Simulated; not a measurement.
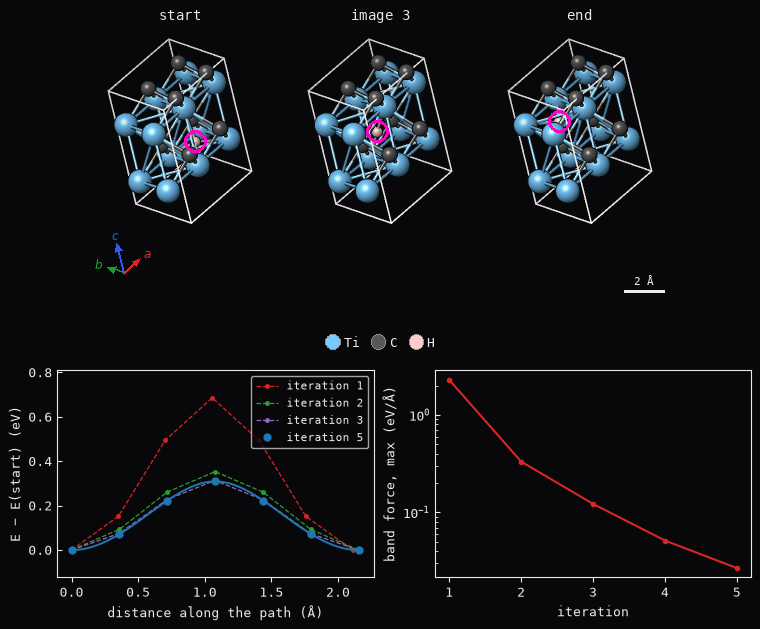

NEB run on a defect cell of composition Ti8HC8 (17 atoms in the cell). Images are numbered from 0 (start) to 6 (end). The plot follows the band through its iterations. A ball-and-stick model of the reduced simulation cell (origin moved), seen slightly off an axis. The moving atom is ringed, with any periodic copies. Lengths and directions refer to the drawn axes. Bonds to atoms that aren't drawn are left out.

Computed with DFT PBE, scalar-relativistic, plane waves, PAW. Settings: plane-wave cutoff 420 eV; k-point mesh 5 × 5 × 5; Gaussian smearing 0.1 eV; 5 movable images; climbing image.

How did the profile develop, and is the result final?

The run is converged, with reservations. The band converged in 5 iterations. The largest component of the band force went from 2.3 to 0.027 eV/Å. The climbing image converged on the top of the path. Its curvatures weren't checked. The first iteration put the highest image at 0.69 eV. The two ends have the same energy, and the highest point, image 3, lies 0.31 eV above the start.

Limits of the set-up: the periodic images lie only 6.1 Å apart, so the values are limited by the cell's size.

The run took 20 min on 4 threads of Intel(R) Xeon(R) Processor @ 2.50GHz (Skylake/Cascade Lake), on a shared host, peak memory 3.4 GiB.
